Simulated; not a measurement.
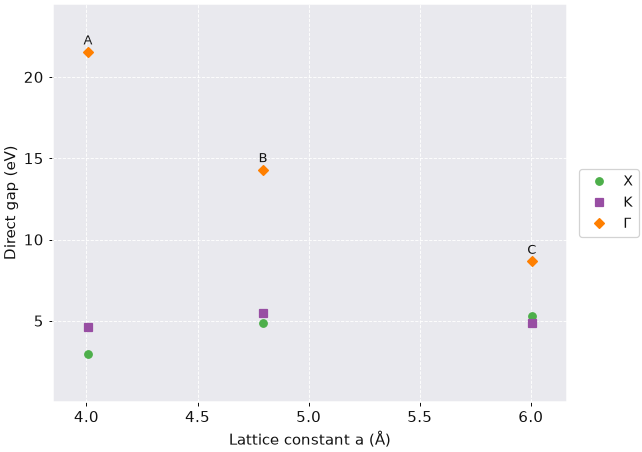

Direct gap at each named k point, for three rocksalt crystals against the lattice constant, each in a cell relaxed with r2SCAN. All by the program with PBE, without spin-orbit coupling, no moments; potentials: built-in PAW set.

> Which letter is which compound? They are LiH, RbH and NaH.

A is LiH; B is NaH; C is RbH.

> How does the value at Γ change from Li to Rb?

LiH 21.55, NaH 14.30 and RbH 8.66 eV: it falls at each step to the heavier element.

```
compound  a (Å)    k mesh  X (eV)  K (eV)  Γ (eV)  smallest gap found (eV)
     LiH  4.007  10×10×10    2.98    4.65   21.55                     2.98
     NaH  4.795  10×10×10    4.86    5.50   14.30                     3.80
     RbH  6.004     8×8×8    5.32    4.88    8.66                     2.91
```

LDA, GGA and most meta-GGA functionals understate gaps. In NaH and RbH the smallest gap is indirect or lies off these points.

Cost: 3 timed runs behind this (PBE band structure; inputs of 2 atoms) took 0.49 to 0.64 s of wall time each, on 2 threads of AMD EPYC 7R13 (Zen 3), where recorded. Some hosts were shared, so the times are rough. The program was a development build.
